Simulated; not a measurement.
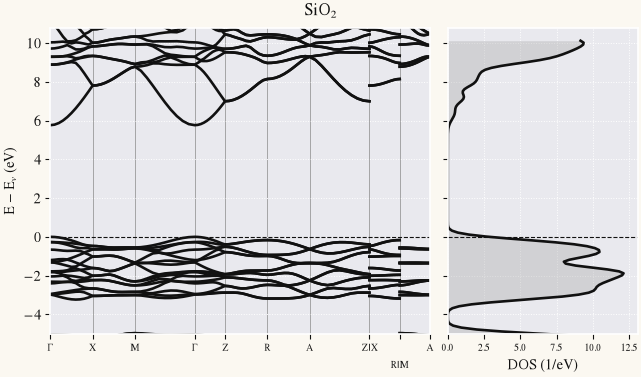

Band structure and density of states. Energies are counted from the top of the valence band. The DOS curve is built from the levels of the k mesh with Gaussians 0.55 eV wide, which also blur the band edges; ripples of that width can come from the mesh.

Question: Which Bravais lattice do the labels of the path belong to?

Answer: A primitive tetragonal lattice: the path Γ–X–M–Γ–Z–R–A–Z|X–R|M–A runs through the special points of its Brillouin zone.

Structure: SiO2, space group P4_12_12, 12 atoms in the cell; a = 4.982 Å, c = 6.963 Å (tetragonal axes).

Method: PBE, built-in PAW, no spin polarisation, no spin-orbit coupling, 6×6×4 k mesh, 420 eV cutoff.

Question: Metal, semiconductor or insulator, and what is the gap?

Answer: The material is gapped. The gap along this path is 5.76 eV and direct: both edges lie at Γ.

Question: How much do the top valence band and the lowest conduction band disperse along the path?

Answer: The top valence band spans 0.6 eV and the lowest conduction band 3.5 eV.

Question: What are the direct gaps at A, Γ and Z?

Answer: The direct gaps are 9.93 eV at A, 5.76 eV at Γ and 7.39 eV at Z.

The cell was measured hot, at 340 K. LDA, GGA and most meta-GGA functionals understate gaps. The cell is at 6 GPa in this functional. The usual form of SiO2 is α-quartz.

Cost: the PBE band structure behind this (12 atoms in its input) took 15 s on 4 threads of Intel Xeon 6975P-C (Granite Rapids), with a peak memory of 1 GiB. Launch command: `dft run input.yaml --threads 4 --pin off --max-ram 11264MiB --backend cpu --events-out ev --progress --plain --runs-dir out`. The host was shared, and the program was a development build.
